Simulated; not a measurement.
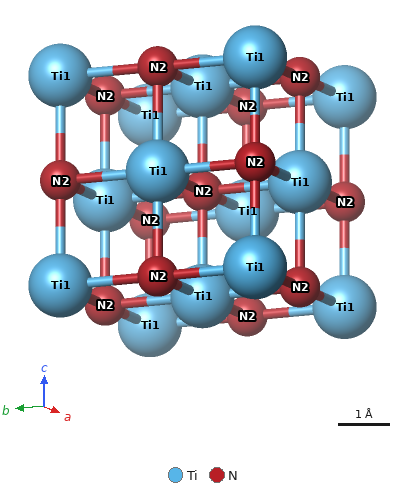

The structure as given in the input (ball-and-stick view of the cell 4 times as large as that of the calculation, set on its symmetry axes, seen at an oblique angle; atoms are numbered from 1 in the order of the input). An atom can appear more than once, as a periodic image.

# What a change does: band-structure calculation on TiN

System: TiN (Fm-3m, 2 atoms in the cell).
Method of run A: DFT PBE, scalar-relativistic, plane waves, PAW, no spin polarisation.

The structure derives from an entry of the Crystallography Open Database. Text and figures count atoms from 1; the logs count them from 0 in places.

Input, run A:
```yaml
crystal:
  lattice:
    - [0.0, 2.1233653582, 2.1233653582]
    - [2.1233653582, 0.0, 2.1233653582]
    - [2.1233653582, 2.1233653582, 0.0]
  atoms:
    - { symbol: Ti, position: [0.0, 0.0, 0.0] }
    - { symbol: "N", position: [0.5, 0.5, 0.5] }
basis:
  ecutwfc: 420
kpoints:
  mp_grid: { grid: [18, 18, 18] }
  band_path:
    path:
      - [[0.0, 0.0, 0.0], [0.5, 0.0, 0.5], [0.625, 0.25, 0.625]]
      - [[0.375, 0.375, 0.75], [0.0, 0.0, 0.0], [0.5, 0.5, 0.5], [0.5, 0.25, 0.75], [0.5, 0.0, 0.5]]
    npoints: 14
hamiltonian:
  xc: pbe
scf:
  occupations: { method: gaussian, width: 0.1 }
  n_extra_bands: 6
output:
  forces: true
  stress: true
  eigenvalues: true
  populations: true
  dos: { projected: true, de: 0.02, nscf_kmesh: { grid: [27, 27, 27] } }
  bader: true
  write_density: true
  write_potential: true
  elf: true
  volumetric_format: npy
```

Command:
```bash
dft run input.yaml --threads 1 --pin off --max-ram 2560MiB --backend cpu --events-out ev --progress --plain --runs-dir out
```

Hardware: 1 thread of Arm Neoverse V2, 24 GiB of memory available, shared host.

Output, shortened to warnings, some set-up lines, iterations and results (run A):
```
Basis set: ecut = 420 eV, 339 PW (Γ), exchange–correlation on 48×48×48 points (8 copies of the dense FFT grid, shifted against one another)
Symmetry: 48 space group operations
k-points: 195 of 5832
Initial density: superposition of atomic densities (neutral atoms: chi_scale 0, normalization atom), corrected by the library's trained network
[...]
SCF iter   1: F=—  HF=-2887.109996 eV  |F-HF|=—  |Δ(HF+E_count)|=         —  Δρ=1.74e-3  dr2=3.71e-4  ethr=1.77e-3  ⟨swp⟩=4.6  Hψ=13702  notcnv=0
SCF iter   2: F=—  HF=-2887.109548 eV  |F-HF|=—  |Δ(HF+E_count)|=   4.48e-4  Δρ=1.07e-3  dr2=1.68e-4  ethr=2.18e-6  ⟨swp⟩=1.5  Hψ=4762  notcnv=0
SCF iter   3: F=—  HF=-2887.109579 eV  |F-HF|=—  |Δ(HF+E_count)|=   3.10e-5  Δρ=1.31e-4  dr2=3.35e-6  ethr=9.90e-7  ⟨swp⟩=2.0  Hψ=3177  notcnv=0
SCF iter   4: F=—  HF=-2887.109581 eV  |F-HF|=—  |Δ(HF+E_count)|=   1.52e-6  Δρ=3.26e-5  dr2=9.95e-8  ethr=1.97e-8  ⟨swp⟩=2.1  Hψ=4059  notcnv=0
SCF iter   5: F=-2887.109581 eV  HF=-2887.109581 eV  |F-HF|=3.82e-11  |Δ(HF+E_count)|=   5.42e-8  Δρ=2.70e-6  dr2=7.71e-10  ethr=5.85e-10  ⟨swp⟩=2.8  Hψ=4222  notcnv=0
SCF iter   6: F=-2887.109581 eV  HF=-2887.109581 eV  |F-HF|=4.55e-12  |Δ(HF+E_count)|=  1.40e-10  Δρ=4.12e-7  dr2=2.09e-11  ethr=4.54e-12  ⟨swp⟩=5.7  Hψ=13726  notcnv=0
SCF 1 converged in 6 iterations: F = -2887.109581 eV  dr2 = 2.09e-11
NSCF: frozen V_eff on 86 k-points
NSCF: frozen V_eff on 560 k-points
SCF converged after 6 iterations
Free energy (F): -2887.109581 eV
Harris-Foulkes:  -2887.109581 eV  (|F-HF|=4.55e-12)
Internal energy: -2887.105302 eV  (E = F + TS)
E sigma→0 (E₀):  -2887.107441 eV
Entropy (-TS):   -0.004279 eV (-2.139 meV/atom)
Fermi energy:    17.070754 eV
--- Per-component energies (eV) ---
  E_band       = -93.052104
  E_kinetic    = 406.347357
  E_local      = -790.541962  (includes V_loc(G=0)·N_el)
  E_nonlocal   = 51.267404
  E_hartree    = 314.952040
  E_xc         = -159.773948
  E_vxc        = -201.413893  (∫ρ·V_xc dr)
  E_paw        = -1174.003855  (= ΣΔE_a)
  E_vpaw       = -188.615248  (= ΣTr[D̂ρ^β])
  E_aug_tail   = 0.000217  (compensation charges beyond the density's cutoff)
  E_ewald      = -1535.352555
  E_smearing   = -0.004279  (= −TS)
  E_closure    = 0.000000  (closes the sum)
  Σ components = -2887.109581   (vs F -2887.109581, Δ=0.00e0)
--- Forces (eV/Å), atoms counted from 1 ---
  atom   1  Ti    -0.00000000     0.00000000     0.00000000
  atom   2  N      0.00000000     0.00000000     0.00000000
  max |Σ_I F_I| component: 9.66e-30 eV/Å
--- Stress (GPa, compression-positive) ---
        0.033036       0.000000       0.000000
        0.000000       0.033036       0.000000
       -0.000000      -0.000000       0.033036
  P = ⅓ Tr σ = 0.0330 GPa (0.330 kbar)
--- Löwdin populations: 2 sites ---
  site symbol       q [e]
     0     Ti     11.1503
     1      N      5.7867
  spilling = 0.003705 (of n_electrons = 17.000000)
--- Bader charges: 2 sites ---
  site symbol  charge [e]  shift [e]
     0     Ti      1.7493     0.0002
     1      N     -1.7493     0.0002
  estimated error of the sums over rays = 3.7e-4 e
```

The input of run B differs as follows (lines with − go, lines with + come):
```diff
-  xc: pbe
+  xc: pbesol
```

What does this change do to the results?

The total energies belong to different methods, so their difference says nothing on which is more stable or more accurate. The pressure goes from 0.03 to −8.55 GPa. The functional changes from PBE to PBEsol. Along LDA, PBEsol, PBE and RPBE the binding weakens and the preferred volume grows, so the same cell is under more pressure with the later ones. The number of SCF iterations is the same.

Output, shortened to warnings, some set-up lines, iterations and results (run B):
```
Basis set: ecut = 420 eV, 339 PW (Γ), exchange–correlation on 48×48×48 points (8 copies of the dense FFT grid, shifted against one another)
Symmetry: 48 space group operations
k-points: 195 of 5832
Initial density: superposition of atomic densities (neutral atoms: chi_scale 0, normalization atom), corrected by the library's trained network
[...]
SCF iter   1: F=—  HF=-2856.218685 eV  |F-HF|=—  |Δ(HF+E_count)|=         —  Δρ=1.36e-2  dr2=3.40e-2  ethr=1.77e-3  ⟨swp⟩=4.7  Hψ=13742  notcnv=0
SCF iter   2: F=—  HF=-2856.212829 eV  |F-HF|=—  |Δ(HF+E_count)|=   5.86e-3  Δρ=8.44e-3  dr2=1.49e-2  ethr=2.00e-4  ⟨swp⟩=1.7  Hψ=4722  notcnv=0
SCF iter   3: F=—  HF=-2856.209638 eV  |F-HF|=—  |Δ(HF+E_count)|=   3.19e-3  Δρ=9.63e-4  dr2=2.08e-4  ethr=8.74e-5  ⟨swp⟩=1.9  Hψ=3089  notcnv=0
SCF iter   4: F=—  HF=-2856.209594 eV  |F-HF|=—  |Δ(HF+E_count)|=   4.33e-5  Δρ=9.51e-5  dr2=1.68e-6  ethr=1.23e-6  ⟨swp⟩=1.7  Hψ=3047  notcnv=0
SCF iter   5: F=—  HF=-2856.209595 eV  |F-HF|=—  |Δ(HF+E_count)|=   9.72e-7  Δρ=9.14e-6  dr2=1.01e-8  ethr=9.87e-9  ⟨swp⟩=2.1  Hψ=3270  notcnv=0
SCF iter   6: F=-2856.209595 eV  HF=-2856.209595 eV  |F-HF|=1.39e-10  |Δ(HF+E_count)|=  5.37e-10  Δρ=1.28e-6  dr2=2.09e-10  ethr=5.95e-11  ⟨swp⟩=6.9  Hψ=15385  notcnv=0
SCF 1 converged in 6 iterations: F = -2856.209595 eV  dr2 = 2.09e-10
NSCF: frozen V_eff on 86 k-points
NSCF: frozen V_eff on 560 k-points
SCF converged after 6 iterations
Free energy (F): -2856.209595 eV
Harris-Foulkes:  -2856.209595 eV  (|F-HF|=1.39e-10)
Internal energy: -2856.205382 eV  (E = F + TS)
E sigma→0 (E₀):  -2856.207489 eV
Entropy (-TS):   -0.004213 eV (-2.107 meV/atom)
Fermi energy:    16.926685 eV
--- Per-component energies (eV) ---
  E_band       = -93.865857
  E_kinetic    = 405.292817
  E_local      = -789.864189  (includes V_loc(G=0)·N_el)
  E_nonlocal   = 52.522492
  E_hartree    = 313.370509
  E_xc         = -158.354926
  E_vxc        = -200.414881  (∫ρ·V_xc dr)
  E_paw        = -1143.987221  (= ΣΔE_a)
  E_vpaw       = -188.143682  (= ΣTr[D̂ρ^β])
  E_aug_tail   = 0.000206  (compensation charges beyond the density's cutoff)
  E_ewald      = -1535.352555
  E_core_change = 0.167483  (= ΣΔE_core)
  E_smearing   = -0.004213  (= −TS)
  E_closure    = 0.000000  (closes the sum)
  Σ components = -2856.209595   (vs F -2856.209595, Δ=0.00e0)
--- Forces (eV/Å), atoms counted from 1 ---
  atom   1  Ti    -0.00000000     0.00000000    -0.00000000
  atom   2  N      0.00000000     0.00000000    -0.00000000
  max |Σ_I F_I| component: 1.04e-29 eV/Å
--- Stress (GPa, compression-positive) ---
       -8.549196       0.000000      -0.000000
        0.000000      -8.549196      -0.000000
       -0.000000       0.000000      -8.549196
  P = ⅓ Tr σ = -8.5492 GPa (-85.492 kbar)
--- Löwdin populations: 2 sites ---
  site symbol       q [e]
     0     Ti     11.1669
     1      N      5.7662
  spilling = 0.003935 (of n_electrons = 17.000000)
--- Bader charges: 2 sites ---
  site symbol  charge [e]  shift [e]
     0     Ti      1.7302     0.0002
     1      N     -1.7302     0.0002
  estimated error of the sums over rays = 4.3e-4 e
```

The two runs side by side:

| quantity | run A | run B |
| --- | --- | --- |
| outcome | converged | converged |
| free energy per atom (eV) | −1443.5548 | −1428.1048 |
| energy per atom, smearing taken to zero (eV) | −1443.5537 | −1428.1037 |
| gap on the mesh (eV) | 0.00 | 0.00 |
| pressure (GPa) | 0.03 | −8.55 |
| largest force (eV/Å) | 0.000 | 0.000 |
| SCF iterations | 6 | 6 |
| irreducible k-points | 195 | 195 |
| plane waves at Γ | 339 | 339 |
| wall time (shared host) | 21 s | 21 s |

For both runs: The cell holds an odd number of electrons but the run has no spin polarisation. For run B: The cell is under a tension of 8.5 GPa at this level, so it is not at its volume of zero pressure.
